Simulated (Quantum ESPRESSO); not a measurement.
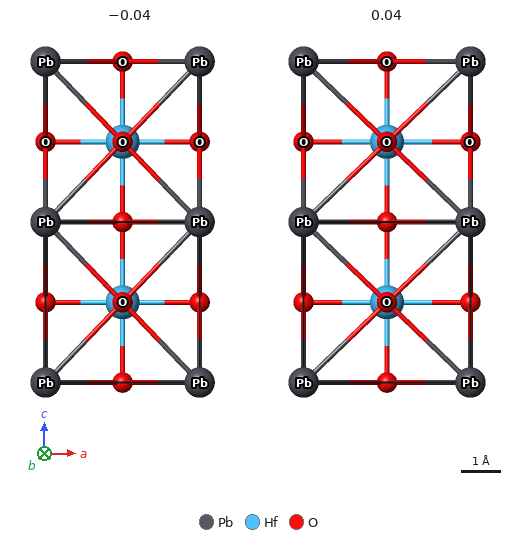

A crystal of HfPbO₃ (set up in P4/mmm), held at several strains, with the atoms relaxed (per unit of the tabulated number the cell is strained by 1.0 along a). The picture shows the first and the last member. The picture is a ball-and-stick view of the cell of the calculation, repeated 1 × 1 × 2 with one cell outlined, seen along the b axis.

Computed with Quantum ESPRESSO 7.5: PBEsol, GBRV 1.5 PBEsol. Set-up: plane-wave cutoff 612.3 eV; k-point mesh 7 × 7 × 7; occupations fermi-dirac; smearing width 0.05 eV; no spin polarisation.

```csv
strain,energy (meV/atom)
−0.04,7.50
−0.02,−3.20
−0.01,−3.15
0,0.00
0.01,?
0.02,14.27
0.04,37.22
```

> One row is withheld. What does the calculation give there?

A parabola through three neighbouring rows (−0.01, 0, 0.02) gives, with Lagrange weights, (−0.3333)(−3.15) + (1.0000)(0.00) + (0.3333)(14.27) = 5.81 meV/atom. The calculation gives 5.92 meV/atom. The estimate is 0.11 meV/atom too low. The lowest tabulated energy lies at −0.02, so the unstrained cell isn't a minimum along this strain at this level. From the first member to the last: Hf–O 1.995 → 2.161 Å, O–Pb 2.880 → 2.998 Å.

The whole series:

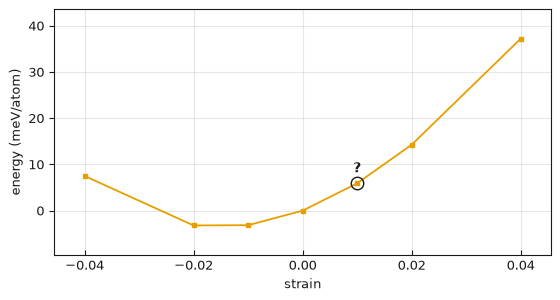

Whether another phase lies lower wasn't checked.

Timing: 7 timed runs behind this (PBEsol relaxation; inputs of 5 atoms) took 21 to 38 s of wall time each (median 35 s), on 2 MPI ranks of Arm Neoverse V2. Launch command: `OMP_NUM_THREADS=1 mpirun -n 2 pw.x -nk 2 -in pw.in > pw.out`. The hosts were shared, so the times are rough.
